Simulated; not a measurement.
# NaWO₃: what the fields show

```
Na W O
1.0
     3.96550    0.00000    0.00000
     0.00000    3.96550    0.00000
     0.00000    0.00000    3.73450
Na W O
1 1 3
Direct
  0.00000 0.00000 0.00000
  0.50000 0.50000 0.50000
  0.50000 0.50000 0.00000
  0.00000 0.50000 0.50000
  0.50000 0.00000 0.50000
```

Space group P4/mmm; changed on purpose from its base cell (strain +0.030 along x and y, -0.030 along z, atoms carried along); computed without spin polarisation.

Level of theory: DFT r2SCAN, scalar-relativistic, plane waves, PAW.

The density is the valence pseudo-density of a PAW calculation; it isn't the true density close to the nuclei.

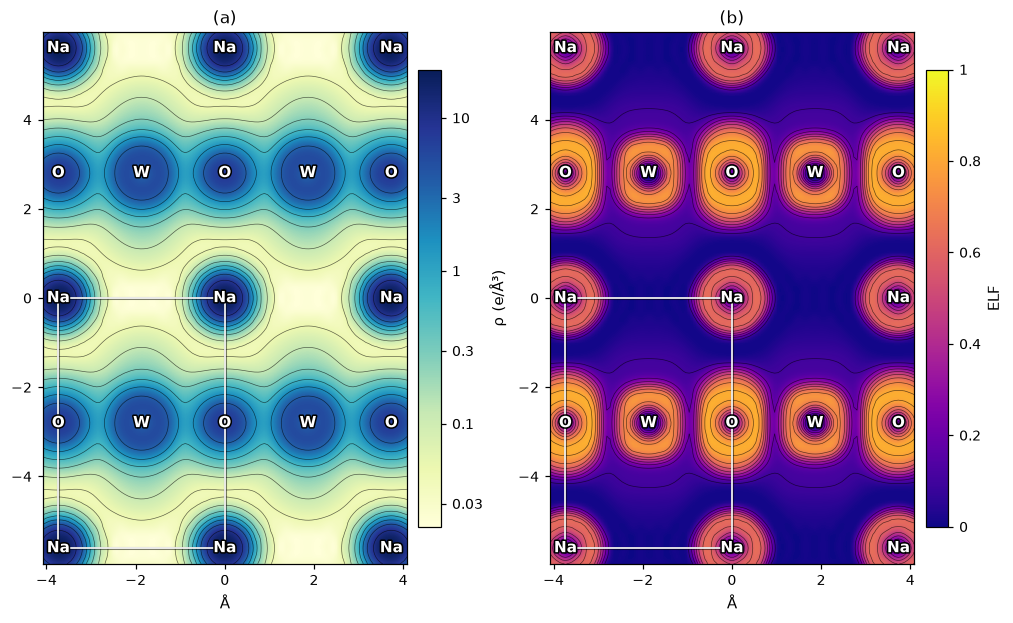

Figure 1. (a) valence pseudo-density; (b) ELF on the (11̄0) plane of the conventional cell.

Describe what can be read from this map.

- The plane passes through Na, W and O nuclei.
- W–O (1.87 Å): ρ is about 1.2 e/Å³ halfway; the ELF peaks at about 0.85 in the valence shell of O, 0.5 Å from its nucleus, and drops to about 0.20 between the two atoms.
- Na–O (2.80 Å): ρ is about 0.06 e/Å³ halfway, with its minimum of 0.05 e/Å³ about 1.2 Å from Na; the ELF is about 0.05 at the midpoint; no localised pair shows between them.
- Between the atoms the lowest density in this plane is 0.02 e/Å³.
- The features right at Na and W lie inside the PAW spheres, where the map follows smoothed inner orbitals and isn't to be read closely.

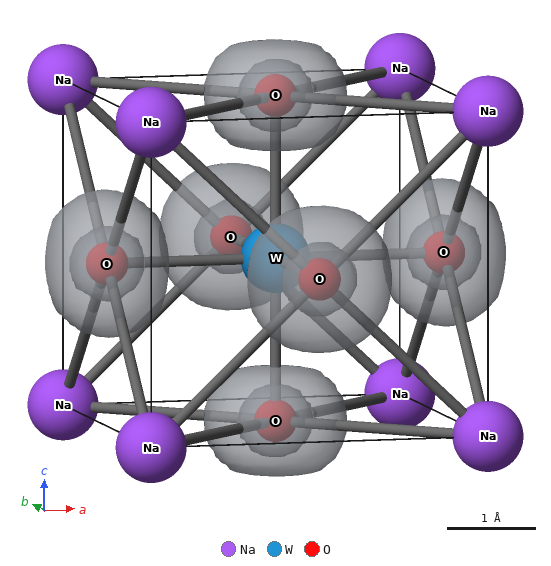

Figure 2. Isosurface of the ELF at 0.75 (grey), seen slightly off an axis. Only the valence region is drawn (cores and ρ < 0.01 e/Å³ removed). Sticks mark near contacts.

Where are the electrons localised?

The ELF exceeds this value in three regions wrapped around O (the valence shell of each), counted in one cell of 5 atoms. Regions shared between cells count once. Along the contacts the grid gives the following. Na–O (2.72 Å): the ELF is about 0.10 at the midpoint; no localised pair shows between them.

Does the calculation make it a metal, or give it a gap?

It has no gap at the Fermi level in this calculation; for some compounds with open d or f shells that is a failure of the functional, or of the magnetic order tried, and not a property.

The r2SCAN single point behind this (5 atoms in its input) needed 52 s of wall time on one thread of Arm Neoverse V1, with a peak memory of 0.64 GiB. Launch command: `dft run input.yaml --threads 1 --pin off --max-ram 2560MiB --backend cpu --events-out ev --progress --plain --runs-dir out`. The host was shared, so the time is rough. The program was a development build.
